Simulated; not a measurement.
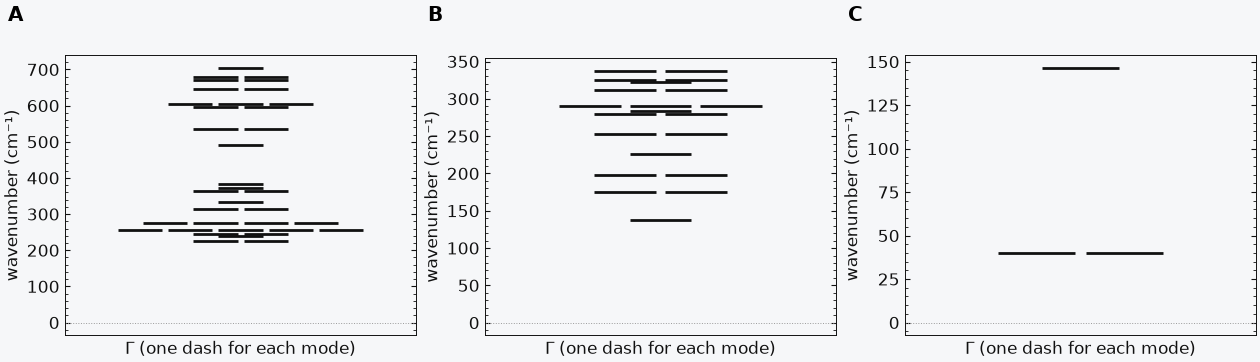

Each panel shows the zone-centre optical phonon frequencies (the three acoustic modes are left out) for one of these solids: Au, P6_3/mmc (No. 194), 17.0 Å³/atom; Ti₃Al₅, P4/mmm (No. 123), 15.7 Å³/atom; Ti₈C₅, R-3m (No. 166), 12.1 Å³/atom.

Method: harmonic phonon frequencies at the zone centre with atoms at rest in the given cell, without the long-range term of polar modes, the three translations left out, imaginary frequencies are negative; plane waves with PAW datasets, Γ-centred k mesh. Level: PBEsol, no spin polarisation.

Q: Match the panels to the solids.

A: A is Ti₈C₅ (modes from 226.2 to 704.3 cm⁻¹); B is Ti₃Al₅ (modes from 137.1 to 337.9 cm⁻¹); C is Au (modes from 40.0 to 146.4 cm⁻¹).

For Au, limits of the calculation: metal sensitive to the k mesh.

For Ti₃Al₅, limits of the calculation: bands taken in; metal sensitive to the k mesh.

For Ti₈C₅, limits of the calculation: bands taken in; metal sensitive to the k mesh.

Cost: 3 timed runs behind this (PBEsol phonon) took 84 s to 10 min of wall time each, on 1 to 4 threads of AMD EPYC 7R13 (Zen 3) or Arm Neoverse V2. The hosts were shared with other jobs. The program was a development build.
